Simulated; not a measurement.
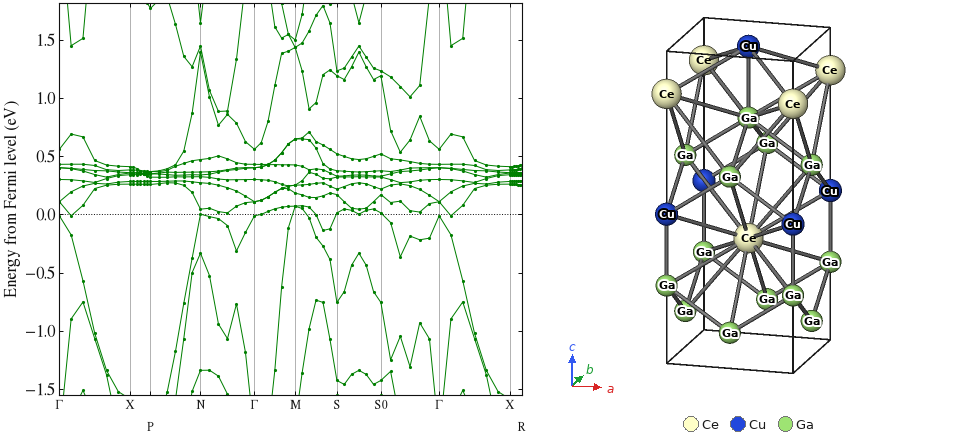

Band structure, beside the structure. Energies are counted from the Fermi level. The path runs straight from each named point to the next. The path has few k points, so lines between them are rough.

Calculation on CeGa$_{3}$Cu, space group I4mm, 5 atoms in the cell; a = 4.23 Å, b = 4.23 Å, c = 6.00 Å, α = 69.34°, β = 69.34°, γ = 90.00°.

DFT with r2SCAN, PAW plane waves, no spin polarisation, 6×6×6 k mesh, 500 eV cutoff, Fermi-Dirac smearing of 0.068 eV.

Metal, semiconductor or insulator?

Answer. A metal: bands cross the Fermi level along this path.

Are there flat bands near the Fermi level?

Answer. 4 bands within 1.5 eV of the Fermi level are narrower than 0.3 eV along the path; they lie between 0.0 and 0.4 eV and signal localised states.

The atoms aren't at rest in this cell (largest force 0.9 eV/Å), so the relaxed material can differ.

The run behind this (5 atoms in its input) took 2.3 min (wall time) on one thread (processor not recorded). The program was a development build.
